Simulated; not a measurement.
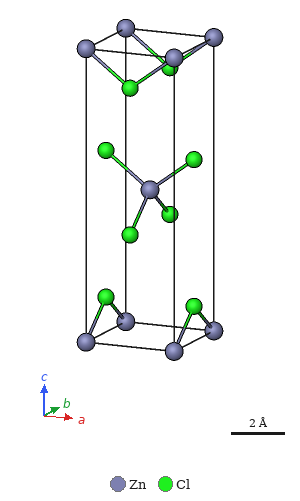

Lattice vibrations of a crystal of ZnCl2, space group P4₂/nmc (No. 137), at the zone centre. Style: ball-and-stick. Shown: the cell of the calculation, from a free direction.

The calculation used DFT PBEsol, scalar-relativistic, plane waves, PAW.

Input file:
```yaml
crystal:
  lattice:
    - [3.6455185284, 0.0, 0.0]
    - [0.0, 3.6455185284, 0.0]
    - [0.0, 0.0, 11.3897061345]
  atoms:
    - { symbol: Zn, position: [0.0, 0.0, 0.0] }
    - { symbol: Zn, position: [0.5, 0.5, 0.5] }
    - { symbol: Cl, position: [0.0, 0.5, 0.1187589259] }
    - { symbol: Cl, position: [0.0, 0.5, 0.6187589259] }
    - { symbol: Cl, position: [0.5, 0.0, 0.3812410741] }
    - { symbol: Cl, position: [0.5, 0.0, 0.8812410741] }
basis:
  ecutwfc: 420
kpoints:
  mp_grid: { grid: [6, 6, 2] }
hamiltonian:
  xc: pbesol
scf:
  occupations: { method: gaussian, width: 0.05 }
output:
  eigenvalues: true
phonons:
  method: fd
  supercell: [1, 1, 1]
  amplitude: 0.02
  eigenvectors: true
  dielectric: false
```

Command:
```bash
dft run input.yaml --threads 2 --pin off --max-ram 5120MiB --backend cpu --events-out ev --progress --plain --runs-dir out
```

Frequencies are those without the non-analytic (LO–TO) term.

> Which optical modes does it have, at what frequencies, and is it stable there?

The calculation's cell holds 6 atoms, so there are 15 optical modes, in 10 levels. The optical modes span 3E_g + 2B₁g + 2E_u + B₂u + A₁g + A₂u. No level is unstable.

```tsv
level	symmetry	frequency (cm⁻¹)	activity
1	E_g	18	Raman-active
2	B₁g	23	Raman-active
3	E_u	80	infrared-active
4	E_g	82	Raman-active
5	B₂u	239	silent
6	A₁g	241	Raman-active
7	E_u	261	infrared-active
8	E_g	263	Raman-active
9	A₂u	287	infrared-active
10	B₁g	309	Raman-active
```

The modes drawn as arrows (one member of each degenerate set), 6 of the levels:

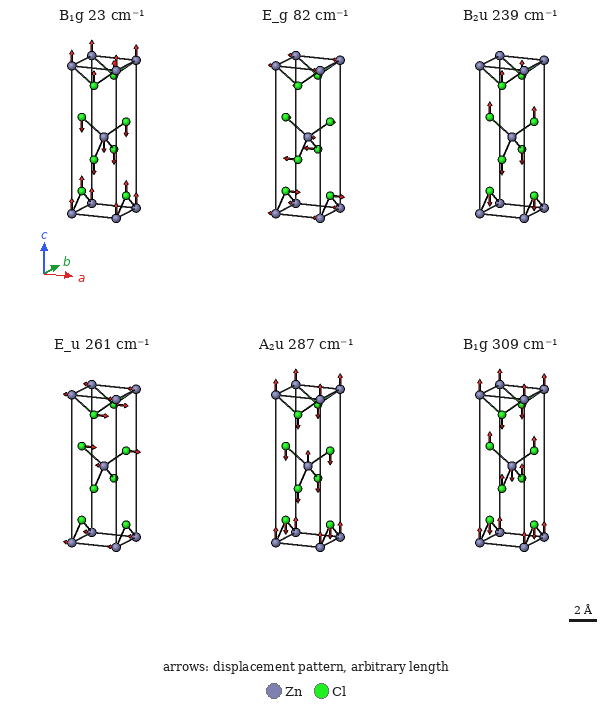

The PBEsol phonon run behind this took 18 s of wall time on 2 threads of Intel Xeon Platinum 8488C (Sapphire Rapids), with a peak memory of 0.55 GiB. The host was shared with other jobs. The program was a development build.
